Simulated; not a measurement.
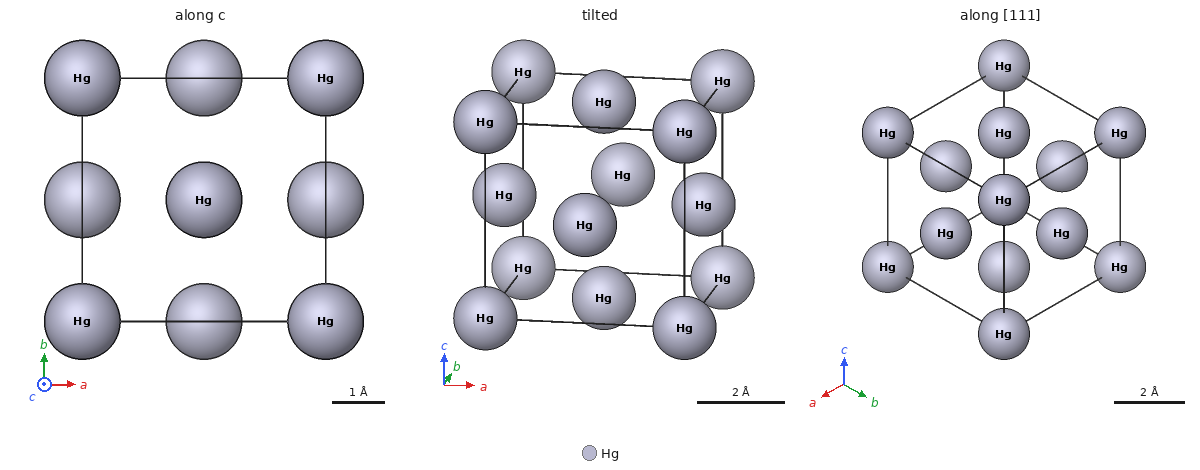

The structure above is drawn in spheres-only style and viewed along the c axis, slightly off an axis and along [111]. The conventional unit cell is outlined; an atom on or near a face, edge or corner is repeated at each equivalent position.

Cell parameters: a = 4.71 Å, b = 4.71 Å, c = 4.71 Å, α = 90.00°, β = 90.00°, γ = 90.00°.

> How many atoms does the cell contain?

4 (mercury), counting shared atoms by their share.

> Identify the Bravais lattice.

Face-centred cubic.

> Give the space group.

Fm-3m (No. 225), with Hg on 4a.

> Name the structure type.

Face-centred cubic (Cu type).

The model was built from a structure listed in the Materials Project. Earlier steps of the study may have refined or changed the cell and positions. It went into a calculation with the program.

Cost: the PBE band structure behind this took 1.8 s of wall time on 2 threads of Arm Neoverse N1, with a peak memory of 0.27 GiB. The host was shared, and the program was a development build.
